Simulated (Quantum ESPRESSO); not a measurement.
# MoSi₂: 7 runs along one coordinate

System: MoSi₂ (I4/mmm, 3 atoms in the cell).
Method: Kohn-Sham DFT of a periodic cell, PBEsol, GBRV 1.5 PBEsol, no spin polarisation (Quantum ESPRESSO 7.5).

The 7 runs differ only in the geometry, by an even scaling of the cell at fixed fractional positions. The structure derives from an entry of the Crystallography Open Database.

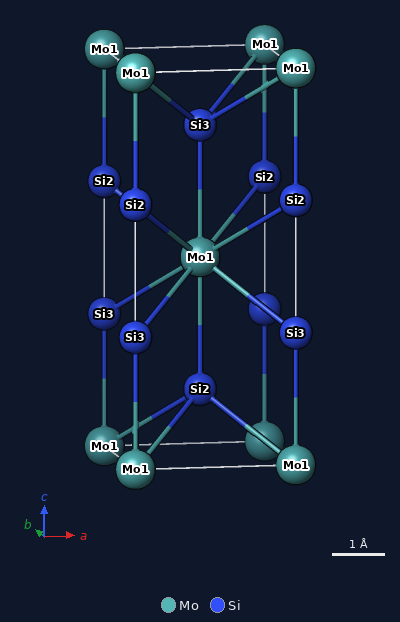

Figure 1. The structure of run 4 (ball-and-stick view of the cell 2 times as large as that of the calculation, set on its symmetry axes, seen slightly off an axis; atoms are numbered from 1 in the order of the input). An atom can appear more than once, as a periodic image.

**Input of run 4**
```
&CONTROL
  calculation = 'scf'
  prefix = 'pwscf'
  outdir = './tmp'
  pseudo_dir = './pseudo'
  tstress = .true.
  disk_io = 'nowf'
/
&SYSTEM
  ibrav = 0
  nat = 3
  ntyp = 2
  ecutwfc = 45
  ecutrho = 360
  nbnd = 18
  occupations = 'smearing'
  smearing = 'fd'
  degauss = 0.00367493
/
&ELECTRONS
  conv_thr = 6d-10
  electron_maxstep = 120
  mixing_beta = 0.5
/
ATOMIC_SPECIES
Mo    95.9500 mo_pbesol_v1.uspp.F.UPF
Si    28.0850 si_pbesol_v1.uspp.F.UPF
CELL_PARAMETERS angstrom
  -1.6000000000    1.6000000000    3.9305000000
   1.6000000000   -1.6000000000    3.9305000000
   1.6000000000    1.6000000000   -3.9305000000
ATOMIC_POSITIONS crystal
Mo     0.0000000000    0.0000000000    0.0000000000
Si     0.6670000000    0.6670000000    0.0000000000
Si     0.3330000000    0.3330000000    0.0000000000
K_POINTS automatic
12 12 12 0 0 0
```

Command:
```bash
OMP_NUM_THREADS=1 mpirun -n 2 pw.x -nk 2 -in pw.in > pw.out
```

Run 3 differs from it as follows:
```diff
-  -1.6000000000    1.6000000000    3.9305000000
-   1.6000000000   -1.6000000000    3.9305000000
-   1.6000000000    1.6000000000   -3.9305000000
+  -1.5892614214    1.5892614214    3.9041200105
+   1.5892614214   -1.5892614214    3.9041200105
+   1.5892614214    1.5892614214   -3.9041200105
```

**Results, with one run withheld**

```csv
run,volume per atom (Å³),"free energy per atom, from the lowest run given (meV)",pressure (GPa)
1,12.611,21.00,11.84
2,12.879,5.53,6.32
3,13.148,?,?
4,13.416,0.00,−3.07
5,13.684,8.21,−7.05
6,13.953,22.73,−10.61
7,14.221,42.91,−13.79
```

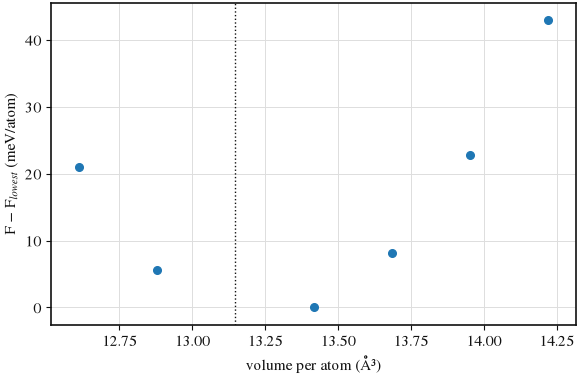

Figure 2. Free energy per atom of the runs given; the dotted line marks run 3.

What should run 3 give?

A cubic polynomial in V^(−2/3) (the Birch–Murnaghan form), fitted to the 6 runs given, misses them by at most 0.02 meV per atom. With x = V^(−2/3) − 0.17690 Å⁻², it reads F = 0.46314 − 2315.5 x + 6.4455e+05 x² + 7.9065e+05 x³ (meV per atom). At run 3 it gives −1.17 meV per atom, and the run itself gives −1.16. The slope of the fit gives a pressure −dF/dV of 1.56 GPa there, and the run prints 1.36 GPa. The two needn't agree exactly: the fit is approximate, and the printed stress carries an error of its own. The fit has its minimum at 13.239 Å³ per atom, where V d²F/dV² gives 223 GPa. Cell shape and fractional positions are held, so this is the stiffness under even scaling; the relaxed bulk modulus wasn't computed.

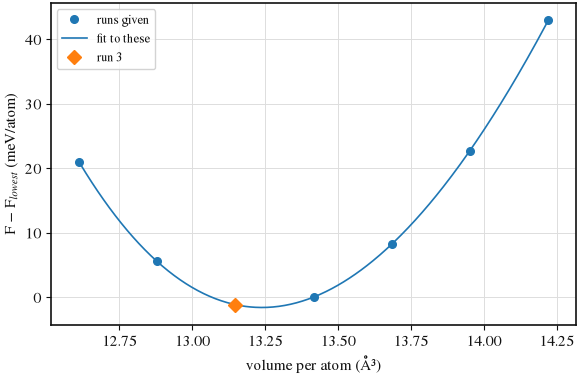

Figure 3. The fit and the withheld run.

**Some lines of the output (run 3)**
```
[...]
     unit-cell volume          =     266.1769 (a.u.)^3
     number of k points=   163  Fermi-Dirac smearing, width (Ry)=  0.0037
     total energy              =    -158.58145924 Ry
     total energy              =    -158.58497382 Ry
     total energy              =    -158.59185559 Ry
     total energy              =    -158.59258690 Ry
     total energy              =    -158.59263992 Ry
     total energy              =    -158.59264128 Ry
     total energy              =    -158.59264145 Ry
     the Fermi energy is    16.3543 ev
!    total energy              =    -158.59264145 Ry
     The total energy is F=E-TS. E is the sum of the following terms:
     Computing stress (Cartesian axis) and pressure
          total   stress  (Ry/bohr**3)                   (kbar)     P=       13.63
```

Cost: 7 timed runs behind this (PBEsol single point; inputs of 3 atoms) needed 32 to 49 s of wall time each (median 42 s), on 2 MPI ranks of Intel Xeon Platinum 8488C (Sapphire Rapids). The hosts were shared with other jobs, which can slow a run.
